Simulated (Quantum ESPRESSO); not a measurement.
## Energy of HfO2 along an even scaling of the cell

System: HfO2 (Fm-3m, 3 atoms in the cell).
Method: Kohn-Sham DFT of a periodic cell, LDA, spin-orbit coupling, PseudoDojo 0.4 FR PBE standard, no spin polarisation (Quantum ESPRESSO 7.5).

The 7 runs differ only in the geometry, by an even scaling of the cell at fixed fractional positions. The structure derives from an entry of the Crystallography Open Database.

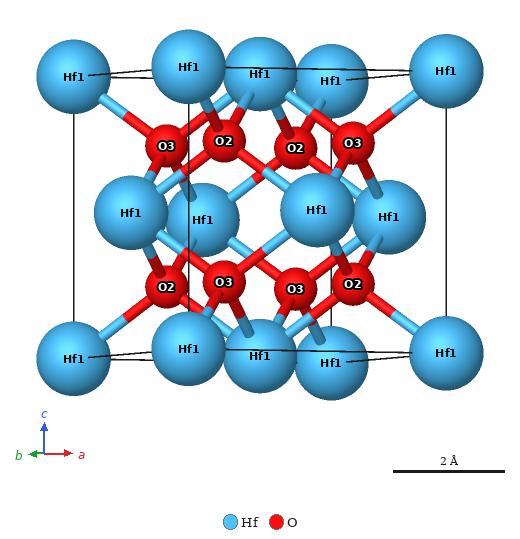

Figure 1. The structure of run 4 (ball-and-stick view of the cell 4 times as large as that of the calculation, set on its symmetry axes, seen at an oblique angle; atoms are numbered from 1 in the order of the input). An atom can appear more than once, as a periodic image.

**Input of run 4**
```
&CONTROL
  calculation = 'scf'
  prefix = 'pwscf'
  outdir = './tmp'
  pseudo_dir = './pseudo'
  tprnfor = .true.
  tstress = .true.
  disk_io = 'nowf'
/
&SYSTEM
  ibrav = 0
  nat = 3
  ntyp = 2
  ecutwfc = 84
  nbnd = 38
  input_dft = 'pz'
  occupations = 'smearing'
  smearing = 'fd'
  degauss = 0.00367493
  noncolin = .true.
  lspinorb = .true.
/
&ELECTRONS
  conv_thr = 6d-10
  electron_maxstep = 120
  mixing_beta = 0.5
/
ATOMIC_SPECIES
Hf   178.4900 Hf.upf
O     15.9990 O.upf
CELL_PARAMETERS angstrom
   0.0000000000    2.5575000000    2.5575000000
   2.5575000000    0.0000000000    2.5575000000
   2.5575000000    2.5575000000    0.0000000000
ATOMIC_POSITIONS crystal
Hf     0.0000000000    0.0000000000    0.0000000000
O      0.7500000000    0.7500000000    0.7500000000
O      0.2500000000    0.2500000000    0.2500000000
K_POINTS automatic
9 9 9 0 0 0
```

Command:
```bash
OMP_NUM_THREADS=1 pw.x -in pw.in > pw.out
```

Lattice vectors (Å) and fractional positions of run 4:
```
   0.000000    2.557500    2.557500
   2.557500    0.000000    2.557500
   2.557500    2.557500    0.000000
Hf  0.000000  0.000000  0.000000
O   0.750000  0.750000  0.750000
O   0.250000  0.250000  0.250000
```

Run 5 differs from it as follows:
```diff
-   0.0000000000    2.5575000000    2.5575000000
-   2.5575000000    0.0000000000    2.5575000000
-   2.5575000000    2.5575000000    0.0000000000
+   0.0000000000    2.5744375797    2.5744375797
+   2.5744375797    0.0000000000    2.5744375797
+   2.5744375797    2.5744375797    0.0000000000
```

**Results, with one run withheld**

```tsv
run	volume per atom (Å³)	free energy per atom, from the lowest run given (meV)	pressure (GPa)	gap on the mesh (eV)
1	10.483	0.00	−1.55	3.80
2	10.706	5.95	−7.05	3.74
3	10.929	19.14	−11.96	3.69
4	11.152	38.83	−16.35	3.63
5	11.375	?	?	?
6	11.598	94.90	−23.78	3.52
7	11.821	130.13	−26.91	3.47
```

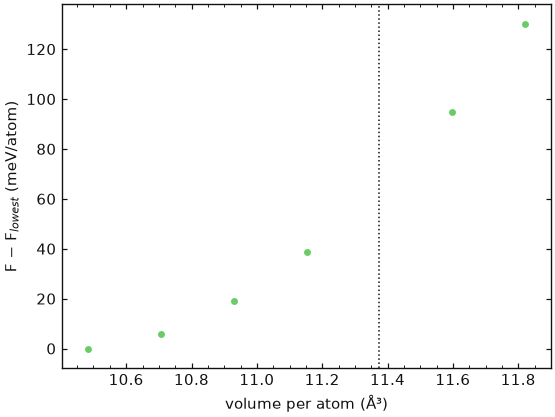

Figure 2. Free energy per atom of the runs given; the dotted line marks run 5.

What should run 5 give?

A cubic polynomial in V^(−2/3) (the Birch–Murnaghan form), fitted to the 6 runs given, misses them by at most 0.01 meV per atom. With x = V^(−2/3) − 0.20098 Å⁻², it reads F = 33.567 − 7903.3 x + 4.5857e+05 x² + 3.7003e+05 x³ (meV per atom). At run 5 it gives 64.28 meV per atom, and the run itself gives 64.29. The slope of the fit gives a pressure −dF/dV of −20.22 GPa there, and the run prints −20.27 GPa. The two needn't agree exactly: the fit is approximate, and the printed stress is taken on a finite basis. The fit has no minimum inside this range. The gap on the mesh goes, without turning, from 3.80 eV in run 1 to 3.47 eV in run 7; run 5 has 3.57 eV. These are gaps of this functional on this mesh, which can miss the band edges; they aren't the measured gap.

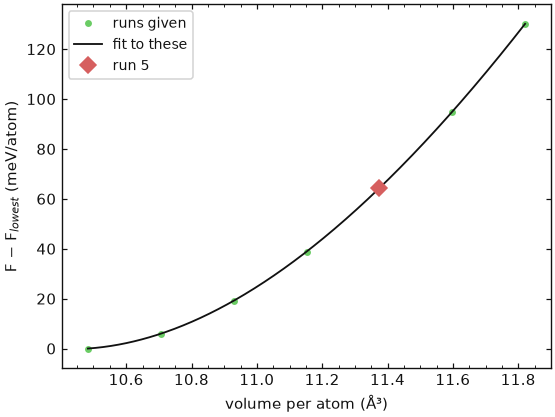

Figure 3. The fit and the withheld run.

**Some lines of the output (run 5)**
```
[...]
     number of k points=    35  Fermi-Dirac smearing, width (Ry)=  0.0037
     total energy              =    -178.73672522 Ry
     total energy              =    -178.98394587 Ry
     total energy              =    -179.04641345 Ry
     total energy              =    -179.04847188 Ry
     total energy              =    -179.04850903 Ry
     total energy              =    -179.04855137 Ry
     total energy              =    -179.04854797 Ry
     total energy              =    -179.04854912 Ry
     the Fermi energy is    13.6199 ev
!    total energy              =    -179.04854913 Ry
     The total energy is F=E-TS. E is the sum of the following terms:
     Computing stress (Cartesian axis) and pressure
          total   stress  (Ry/bohr**3)                   (kbar)     P=     -202.74
```

Notes: Further notes kept with the run: potentials made for another functional. Points of doubt noted for this run: potentials made for another functional.

Run times: 7 timed runs behind this (LDA single point with spin-orbit coupling; inputs of 3 atoms) took 2.2 to 3 min of wall time each (median 2.4 min), on one thread of AMD EPYC 7B13 (Zen 3). The hosts were shared, so the times are rough.
